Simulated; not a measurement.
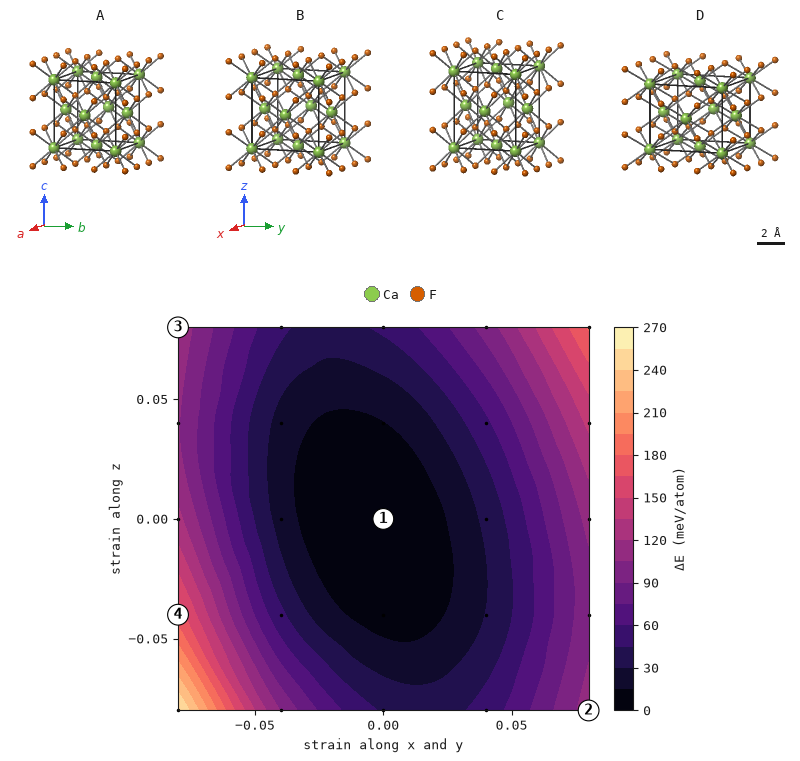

Energy scan for a crystal of CaF2 (Fm-3m), in which the cell is strained equally along x and y and separately along z, with the atoms kept at their fractional coordinates. x, y and z are the Cartesian axes of the input. The map is interpolated between the computed points (dots). The frames are shuffled; each belongs to one numbered point. The picture is a ball-and-stick view of the conventional cell (4 times the calculation's cell), seen slightly off an axis. Lengths and directions refer to the drawn axes.

The calculation used DFT r2SCAN, scalar-relativistic, plane waves, PAW. Set-up: plane-wave cutoff 500 eV; k-point mesh 8 × 8 × 8; occupations gaussian; smearing width 0.05 eV; no spin polarisation. Energies (free energies at the smearing named) are counted from the cell as listed in its source, which wasn't relaxed.

Which frame belongs to which numbered point?

Point 1 is frame B, at (0.000, 0.000) and 0.0 meV/atom; 2 is frame D, at (0.080, −0.080) and 112.1 meV/atom; 3 is frame C, at (−0.080, 0.080) and 114.6 meV/atom; 4 is frame A, at (−0.080, −0.040) and 173.1 meV/atom. In pairs of (strain along x and y; strain along z): the lowest computed point lies at (0.000, 0.000) (0.0 meV/atom), the highest at (−0.080, −0.080) (257.3 meV/atom). The valley is tilted: raising the in-plane strain is made harder by raising the strain along z (cross term 0.34 of the geometric mean of the two curvatures). Over the ranges scanned the energy rises more along the first axis, the in-plane strain. The pressure runs from −12.6 GPa at (0.080, 0.080) to 36.2 GPa at (−0.080, −0.080).

Cost: 25 of the runs behind this (r2SCAN single point; inputs of 3 atoms) took 2.6 to 12 s of wall time each (median 9.8 s), on one thread of Arm Neoverse V2 or Intel Xeon at 2.5 GHz (Skylake/Cascade Lake). Launch command: `dft run input.yaml --threads 1 --pin off --max-ram 2560MiB --backend cpu --events-out ev --progress --plain --runs-dir out`. The hosts were shared with other jobs. The program was a development build.
